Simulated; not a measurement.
A point defect in InGaP2. A set of calculations on one system.

Supercell: a = 8.11 Å, b = 13.47 Å, c = 14.05 Å, α = 85.02°, β = 90.00°, γ = 81.35°.

Computed with DFT PBE, scalar-relativistic, plane waves, PAW.

Core electrons are frozen (PAW), so the maps are meaningful between the atoms, not at the nuclei.

Part 1: The defect

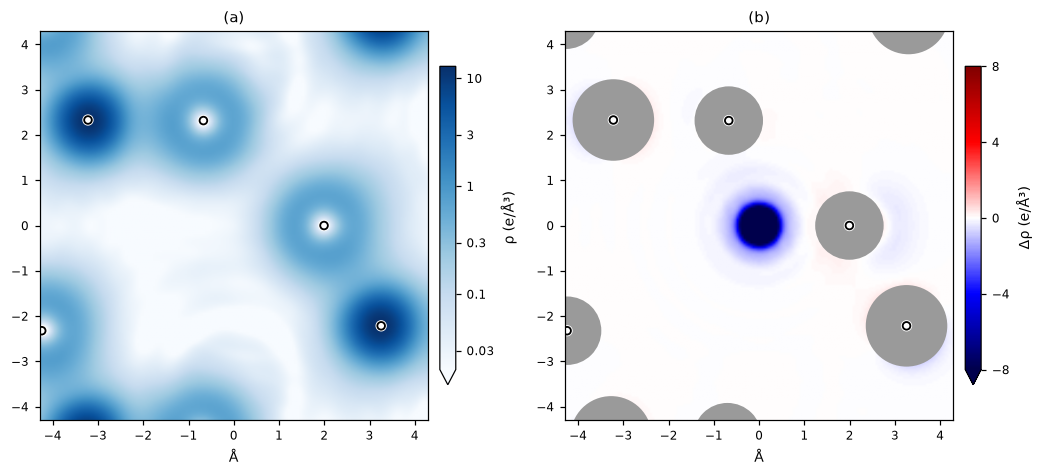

A point defect in InGaP2, in a 64-site supercell (relaxed): (a) valence pseudo-density and (b) its difference from the perfect crystal, on a plane through the defect site (centre) and two of its neighbours; periodic copies of the defect may show near the edges. Circles mark nuclei; grey discs cover the cores in (b).

Host space group R3m; k mesh 2×1×1, Gaussian smearing of 0.05 eV; spin-polarised. The host cell comes from a database of computed structures, not from a measurement. Periodic copies of the defect are only 8.1 Å apart, so its states may overlap. The defect started at one place with small seeded moments; other sites and spin states weren't tried.

Which defect is it: a gallium vacancy, interstitial H or a phosphorus vacancy?

Answer. A gallium vacancy: the site holds no atom, and the density that its bonds or shells gave is missing. Counted by group (filled d shells left out), the cell holds 3 valence electrons fewer than the perfect one.

Part 2: Spin

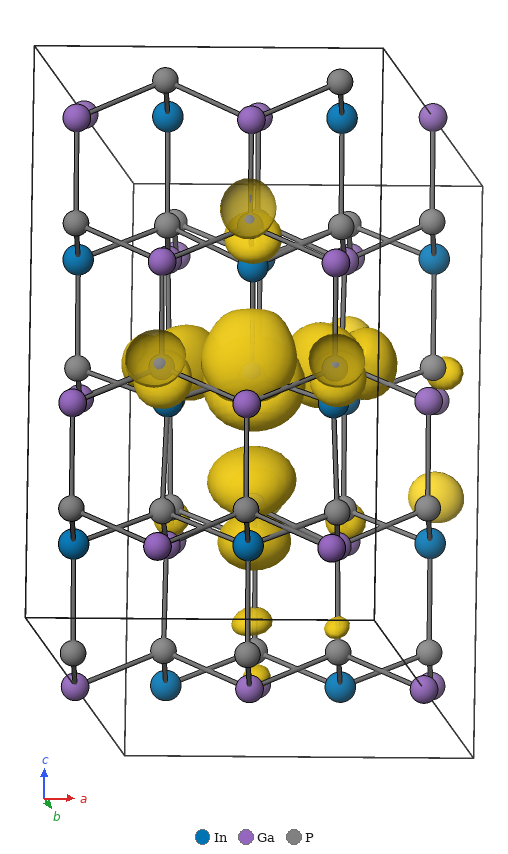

A gallium vacancy in InGaP2 (64-site supercell, relaxed). Spin density (up less down): yellow surfaces at +0.006, none at −0.006 e/Å³, in the supercell (defect at the centre) seen at an oblique angle.

What does the spin density show?

Answer. The supercell carries 0.8 μB, not a whole number, so levels are partly filled under the smearing.
The unpaired spin is partly localised: about 45 % of it stands above the even share that like atoms far from the site hold, and about 55 % lies on the four atoms within 2.5 Å of the site, out of 63. The largest shares are on one P atom 2.0 Å from the site (20 %), two P atoms 2.4 Å from the site (25 % together) and one P atom 2.4 Å from the site (10 %).
Shares are sums over atomic cells sized by the Bader volumes.
The cell has no gap at its Fermi level, so the moment rests on partly filled levels; PBE's spreading of carriers and the small cell can cause this, and an isolated defect may keep a whole moment.
The cell has no gap at its Fermi level, and in so small a cell a shallow state also piles up near the site, so this doesn't show a bound level.

Part 3: Changing the charge

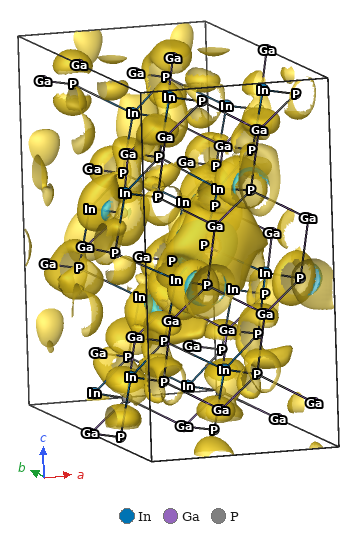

A gallium vacancy in InGaP2 (64-site supercell, charge −1 at the neutral defect's positions). Change of density from the neutral defect, for each electron added, positive where density is gained: yellow surfaces at +0.0015 and cyan ones at −0.0015 1/Å³, in the supercell (defect at the centre) seen slightly off an axis (the regions close to the nuclei are left out). Cores are masked to 0.9 Å (In), 0.8 Å (Ga) and 0.8 Å (P).

Host space group R3m; k mesh 2×1×1, Gaussian smearing of 0.05 eV; spin-polarised; the charge is compensated by a uniform background, with no correction for the cell's size. The host cell comes from a database of computed structures, not from a measurement. Periodic copies of the defect are only 8.1 Å apart, so its states may overlap. The defect started at one place with small seeded moments; other sites and spin states weren't tried.

Where does the charge come from or go?

Answer. The map is the change of the whole density, so it holds the host's screening as well as the carrier: under 10 % of it stands above the even share that like atoms far from the site hold, and about 15 % lies on the four atoms within 2.5 Å of the site, out of 63.
- Shares are sums over atomic cells sized by the Bader volumes.
- The moment goes from 0.8 to 0.4 μB; a value that isn't whole means levels partly filled under the smearing.
- The charged cell has no gap at its Fermi level and the moment changes by less than the charge: the charge is exchanged largely with partly filled bands or levels, so in this small cell it isn't a clean charge state of the defect, whatever the isolated defect does.
- The neutral cell has no gap at its Fermi level: its highest electrons sit in a partly filled band, so moments needn't be whole; PBE's narrow gaps, its spreading of carriers and the small cell can add to this.

Cost: 4 timed runs behind this (inputs of 63 to 64 atoms) took 16 s to 2.5 min of wall time each, on 8 threads of Arm Neoverse V2. Launch command: `dft run input.yaml --threads 8 --pin off --max-ram 16384MiB --backend cpu --events-out ev --progress --plain --runs-dir out`. The machines were shared with other jobs. The program was a development build.
